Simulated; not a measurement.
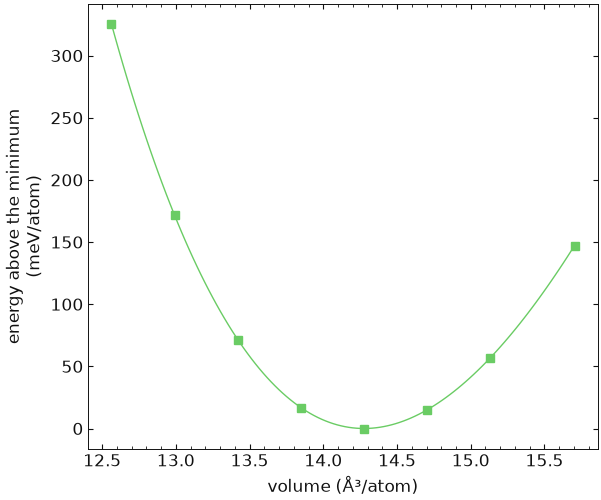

The figure shows the energy above the minimum against volume for Os, space group P6_3/mmc (No. 194).

Starting cell:
```xyz
2
Lattice="2.7528 0.0000 0.0000 -1.3764 2.3840 0.0000 0.0000 0.0000 4.3509" Properties=species:S:1:pos:R:3 pbc="T T T"
Os    0.0000    1.5893    1.0877
Os    1.3764    0.7947    3.2632
```

Computed with an electronic-structure code: third-order Birch-Murnaghan fit to density functional energies at scaled volumes of the given relaxed cell, shape and atoms relaxed at each volume (as far as symmetry leaves them free); energies count from the fitted minimum; plane waves with PAW datasets, Γ-centred k mesh. Level: PBE, no spin polarisation.

- wave cutoff: 420 eV
- k mesh: 18×18×10
- occupations: Gaussian
- smearing width: 0.1 eV

From this curve and the settings, what does the calculation give for the pressure at the same points?

The pressure falls from 68.77 GPa at volume 12.563 Å³/atom to −30.01 GPa at 15.704 Å³/atom, and changes sign near 14.28 Å³/atom.

```csv
volume (Å³/atom),pressure (GPa)
12.563,68.77
12.992,46.90
13.420,28.49
13.848,13.02
14.276,0.00
14.705,-10.93
15.133,-20.09
15.704,-30.01
```

Keep in mind: far from the equilibrium volume.

Wall time of the runs with 2 atoms in the input, where recorded: PBE fixed-volume relaxation (7 runs), 16 to 20 s each on one thread of Intel Xeon Platinum 8488C (Sapphire Rapids); PBE cell relaxation, 19 s on one thread of Arm Neoverse V2. The times give a sense of scale, and aren't a controlled comparison. The hosts were shared, so the times are rough. The program was a development build.
